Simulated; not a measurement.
Consider Sn$_{8}$SeO$_{15}$ (cell with a defect).

Input

```
crystal:
  lattice:
    - [4.7684401099, 4.7684401099, 0.0]
    - [4.7684401099, -4.7684401099, 0.0]
    - [-4.7684401099, 0.0, -6.4247916853]
  atoms:
    - { symbol: Sn, position: [0.625, 0.125, 0.25] }
    - { symbol: Sn, position: [0.375, 0.875, 0.75] }
    - { symbol: Sn, position: [0.125, 0.625, 0.25] }
    - { symbol: Sn, position: [0.875, 0.375, 0.75] }
    - { symbol: Sn, position: [0.25, 0.25, 0.5] }
    - { symbol: Sn, position: [0.0, 0.0, 0.0] }
    - { symbol: Sn, position: [0.75, 0.75, 0.5] }
    - { symbol: Sn, position: [0.5, 0.5, 0.0] }
    - { symbol: Se, position: [0.625, 0.8187455549, 0.25] }
    - { symbol: O, position: [0.375, 0.5687455549, 0.75] }
    - { symbol: O, position: [0.125, 0.3187455549, 0.25] }
    - { symbol: O, position: [0.875, 0.0687455549, 0.75] }
    - { symbol: O, position: [0.625, 0.4312544451, 0.25] }
    - { symbol: O, position: [0.375, 0.1812544451, 0.75] }
    - { symbol: O, position: [0.125, 0.9312544451, 0.25] }
    - { symbol: O, position: [0.875, 0.6812544451, 0.75] }
    - { symbol: O, position: [0.5562544451, 0.25, 0.5] }
    - { symbol: O, position: [0.3062544451, 0.0, 0.0] }
    - { symbol: O, position: [0.0562544451, 0.75, 0.5] }
    - { symbol: O, position: [0.8062544451, 0.5, 0.0] }
    - { symbol: O, position: [0.9437455549, 0.25, 0.5] }
    - { symbol: O, position: [0.6937455549, 0.0, 0.0] }
    - { symbol: O, position: [0.4437455549, 0.75, 0.5] }
    - { symbol: O, position: [0.1937455549, 0.5, 0.0] }
  host:
    lattice:
      - [4.7684401099, 0.0, 0.0]
      - [0.0, 4.7684401099, 0.0]
      - [0.0, 0.0, 3.2123958426]
    atoms:
      - { symbol: Sn, position: [0.5, 0.5, 0.5] }
      - { symbol: Sn, position: [0.0, 0.0, 0.0] }
      - { symbol: O, position: [0.1937455549, 0.8062544451, 0.5] }
      - { symbol: O, position: [0.8062544451, 0.1937455549, 0.5] }
      - { symbol: O, position: [0.3062544451, 0.3062544451, 0.0] }
      - { symbol: O, position: [0.6937455549, 0.6937455549, 0.0] }
basis:
  ecutwfc: 420
  xc_grid: 2
kpoints:
  mp_grid: { grid: [3, 3, 3], shift: [0.0, 0.0, 0.0] }
hamiltonian:
  xc: pbesol
scf:
  occupations: { method: gaussian, width: 0.02 }
output:
  forces: true
  stress: false
  eigenvalues: true
  charged_corrections: { defect_position: [0.625, 0.81874555, 0.25] }
  write_density: true
  write_potential: true
  elf: true
  volumetric_format: npy
relax:
  adjacent_minimum: "off"
  f_tol: 0.03
  max_steps: 40
```

Command:

```sh
dft run input.yaml --threads 8 --pin off --max-ram 16384MiB --backend cpu --events-out ev --progress --plain --runs-dir out
```

The fields are those of the run's last geometry, not of the input's.

All numbers below come from DFT PBEsol, scalar-relativistic, plane waves, PAW.

**Predict the valence pseudo-density and electron localisation function between the atoms.**

Sn–O (1.88 Å): ρ at the midpoint is about 0.98 e/Å³; the ELF peaks at about 0.80 in the valence shell of O, 0.6 Å from its nucleus, and is about 0.30 at the midpoint (no shared electron pair shows on this line).
Sn–Se (2.29 Å): ρ is about 0.74 e/Å³ halfway; the ELF is about 0.60 at the midpoint.

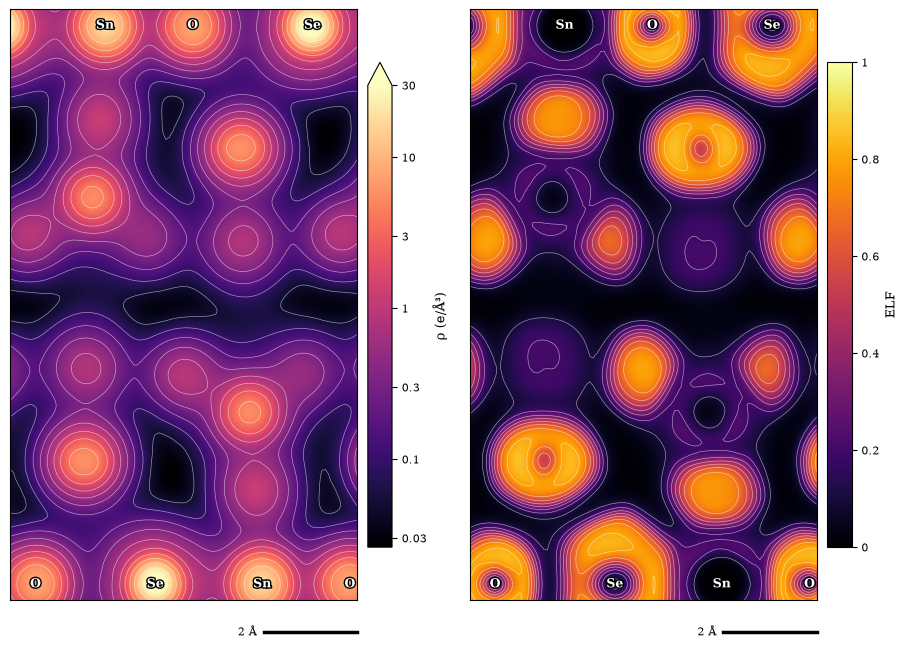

Computed valence pseudo-density and electron localisation function on the (101) plane of the calculation cell, in this order. Atoms just off the plane (Sn, 0.5 Å away and O, 0.3 Å away) can leave unmarked features too.

Core electrons are frozen (PAW), and the valence fields are smoothed inside the atomic spheres.

Time and hardware: the PBEsol relaxation behind this (24 atoms in its input) took 34 s on 8 threads of AMD EPYC 9B14 (Zen 4), with a peak memory of 1.7 GiB. The machine was shared with other jobs. The program was a development build.
